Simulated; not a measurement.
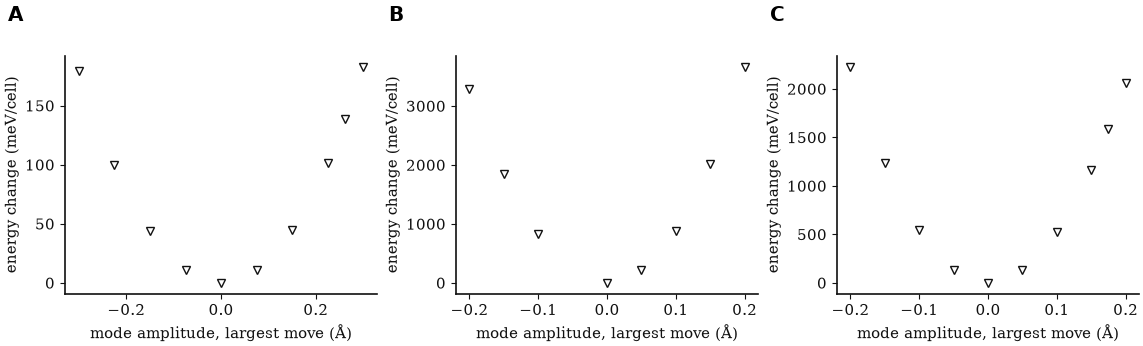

Each panel shows the energy change against mode amplitude for one of these solids: Al₂O₃, R-3c (No. 167), 8.5 Å³/atom; P, C2/m (No. 12), 28.8 Å³/atom; ZnS, P6_3mc (No. 186), 19.6 Å³/atom.

Calculation: a normal mode of the cell frozen into a crystal at growing amplitude, by plane-wave density functional theory with PAW datasets, free energies less that of the undisturbed cell, pressure positive in compression; scalar-relativistic. Level: r2SCAN, no spin polarisation.

### Which panel belongs to which solid?

A is ZnS (energy change from 0.0 meV/cell to 183.0 meV/cell); B is Al₂O₃ (energy change from 0.0 meV/cell to 3667.1 meV/cell); C is P (energy change from 0.0 meV/cell to 2229.1 meV/cell).

For ZnS, limits of the calculation: reference crystal is not relaxed.

Time and hardware: 28 of the runs behind this (r2SCAN single point; inputs of 4 to 10 atoms) needed 3.2 to 23 s of wall time each (median 9.4 s), on 1 to 2 threads of various AMD EPYC, Arm Neoverse and Intel Xeon processors. The hosts were shared, and the program was a development build.
